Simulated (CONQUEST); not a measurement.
# Energy of Ge along an even scaling of the cell

System: Ge (4 atoms in the cell).
Method: Kohn-Sham DFT of a periodic cell, PBEsol, PseudoDojo NC PBEsol, no spin polarisation (CONQUEST 1.3).

The 7 runs differ only in the geometry, by an even scaling of the cell at fixed fractional positions. The structure derives from a Materials Project entry.

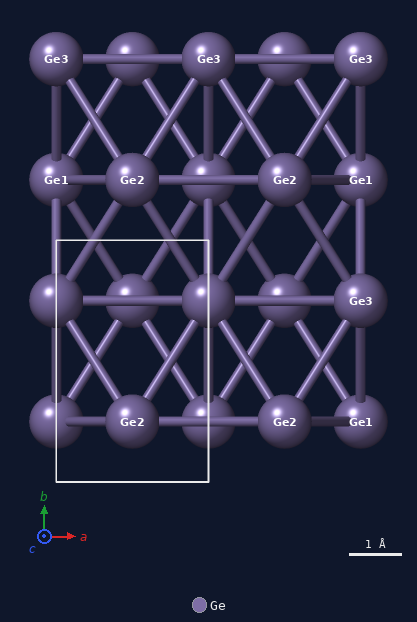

Figure 1. The structure of run 4 (ball-and-stick view of the cell of the calculation, repeated 2 × 2 × 1, along the c axis; atoms are numbered from 1 in the order of the input).

**Input of run 4**
```
IO.Title Ge
IO.Coordinates coords.dat
IO.FractionalAtomicCoords T
IO.Iprint 2
IO.Iprint_init 1
General.NumberOfSpecies 1
General.PseudopotentialType hamann
AtomMove.TypeOfRun static
AtomMove.FullStress T
Grid.PointsAlongX 32
Grid.PointsAlongY 48
Grid.PointsAlongZ 60
DM.SolutionMethod diagon
Diag.MPMesh T
Diag.GammaCentred T
Diag.MPMeshX 9
Diag.MPMeshY 6
Diag.MPMeshZ 5
Diag.kT 0.00183747
minE.SCTolerance 1e-6
SC.MaxIters 100
IO.AtomChargeOutput T
%block ChemicalSpeciesLabel
1 72.610 Ge
%endblock
```

Command:
```bash
OMP_NUM_THREADS=1 Conquest
```

Lattice vectors (Å) and fractional positions of run 4:
```
   2.976106    0.000000    0.000000
   0.000000    4.727596    0.000000
   0.000000    0.000000    5.189379
Ge  0.000000  0.250000  0.333447
Ge  0.500000  0.250000  0.833447
Ge  0.000000  0.750000  0.666553
Ge  0.500000  0.750000  0.166553
```

Run 6 has the same physical settings and fractional positions; its lattice vectors (Å) are:
```
   3.015270    0.000000    0.000000
   0.000000    4.789808    0.000000
   0.000000    0.000000    5.257668
```

**Results, with one run withheld**

```tsv
run	volume per atom (Å³)	free energy per atom, from the lowest run given (meV)	pressure (GPa)
1	17.158	44.81	9.16
2	17.523	26.67	6.77
3	17.888	13.48	4.78
4	18.253	4.72	2.97
5	18.618	0.00	1.18
6	18.984	?	?
7	19.349	1.33	−1.67
```

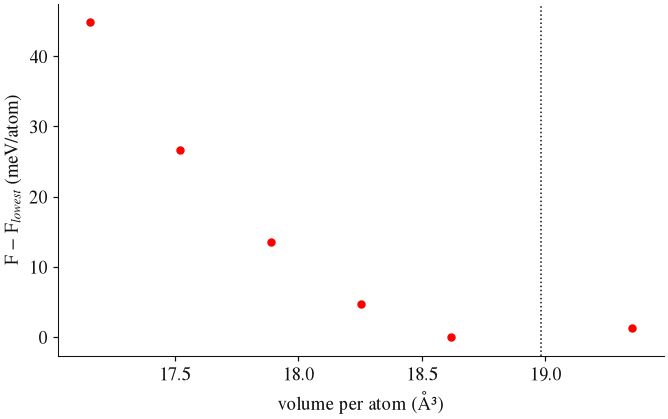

Figure 2. Free energy per atom of the runs given; the dotted line marks run 6.

What should run 6 give?

A cubic polynomial in V^(−2/3) (the Birch–Murnaghan form), fitted to the 6 runs given, misses them by at most 0.01 meV per atom. With x = V^(−2/3) − 0.14502 Å⁻², it reads F = 7.6971 + 4264.7 x + 5.1681e+05 x² − 2.0167e+05 x³ (meV per atom). At run 6 it gives −1.01 meV per atom, and the run itself gives −0.89. The slope of the fit gives a pressure −dF/dV of −0.31 GPa there, and the run prints −0.32 GPa. The fit has its minimum at 18.907 Å³ per atom, where V d²F/dV² gives 77.7 GPa. Cell shape and fractional positions are held, so this is the stiffness under even scaling; the relaxed bulk modulus wasn't computed.

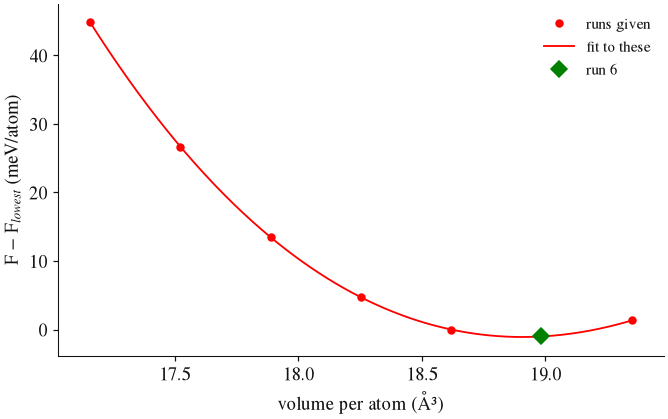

Figure 3. The fit and the withheld run.

**Some lines of the output (run 6)**
```
[...]
      Using Fermi-Dirac smearing
          Free Energy (E-TS)               :      -356.723363062679368 Ha
          DFT Total Energy                 :      -356.710663991435183 Ha
          Free Energy (E-TS)               :      -356.715175825681399 Ha
          DFT Total Energy                 :      -356.713581197629651 Ha
          Free Energy (E-TS)               :      -356.714207864629486 Ha
          DFT Total Energy                 :      -356.713917919109576 Ha
          Free Energy (E-TS)               :      -356.714206197621650 Ha
          DFT Total Energy                 :      -356.713918200436638 Ha
          Free Energy (E-TS)               :      -356.714206360855258 Ha
          DFT Total Energy                 :      -356.713918334747802 Ha
      | Free Energy as E-TS      =      -356.714206360855258 Ha
      |* DFT total energy        =      -356.713918334747802 Ha
    force: Average pressure:     -0.31865850 GPa
```

Notes: With a small basis of atomic orbitals these values can differ much from converged plane-wave results.

Run times: 7 timed runs behind this (PBEsol equation of state) needed 45 to 52 s of wall time each (median 48 s), on one thread of Intel Xeon 6975P-C (Granite Rapids). The hosts were shared, so the times are rough.
